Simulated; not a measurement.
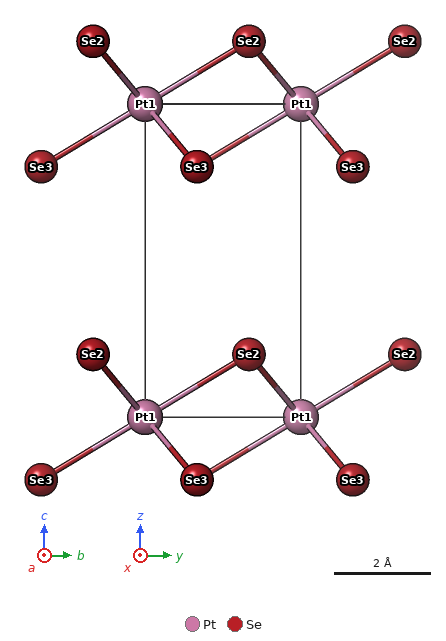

Solid PtSe₂ (P-3m1): the ratio of the cell's length along z to its lengths across, counted as 1 for the reference, is changed at fixed volume (a c/a path), with the atoms kept at their fractional coordinates. x, y and z are the Cartesian axes of the input. The picture shows the reference cell. A ball-and-stick model of the cell of the calculation, seen along the a axis.

The calculation used an electronic-structure code, DFT PBE, scalar-relativistic, plane waves, PAW. Set-up: plane-wave cutoff 420 eV; k-point mesh 12 × 12 × 6; occupations gaussian; smearing width 0.05 eV; no spin polarisation. Energies (free energies at the smearing named) are counted from the relaxed crystal.

```
CELL_PARAMETERS angstrom
3.75166 0.00000 0.00000
-1.87583 3.24903 0.00000
0.00000 0.00000 6.52688
ATOMIC_POSITIONS crystal
Pt 0.00000 0.00000 0.00000
Se 0.33333 0.66667 0.20019
Se 0.66667 0.33333 0.79981
```

Question: Give the energy at each point (the relative ratio: 0.80, 0.85, 0.92, 0.96, 1.00, 1.05, 1.10, 1.20, 1.30).

Answer:
```
axial ratio over its reference value  energy change (meV/atom)
                                0.80                     120.5
                                0.85                      66.0
                                0.92                      18.0
                                0.96                       4.4
                                1.00                       0.0
                                1.05                       6.3
                                1.10                      24.2
                                1.20                      89.1
                                1.30                     183.3
```

Of the computed points the lowest is at the relative ratio 1.00, 0.0 meV/atom. The end points stand at 120.5 meV/atom (0.80) and 183.3 meV/atom (1.30). The distortion keeps the space group P-3m1. At the relative ratio 1.30 the cell of the drawing goes a 3.752 → 3.437 Å, b 3.752 → 3.437 Å, c 6.527 → 7.774 Å.

As a plot:

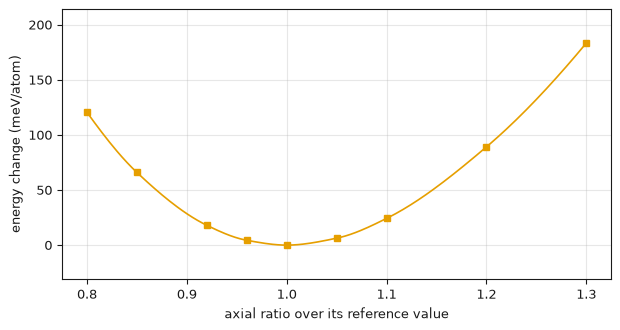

Limits of the set-up: without a dispersion correction the spacing of layers or molecules that only dispersion holds together is unreliable.

Cost: 9 of the runs behind this (PBE single point; inputs of 3 atoms) took 8.7 to 11 s of wall time each (median 10 s), on one thread of Intel Xeon Platinum 8259CL (Skylake/Cascade Lake). Launch command: `dft run input.yaml --threads 1 --pin off --max-ram 2560MiB --backend cpu --events-out ev --progress --plain --runs-dir out`. The hosts were shared with other jobs. The program was a development build.
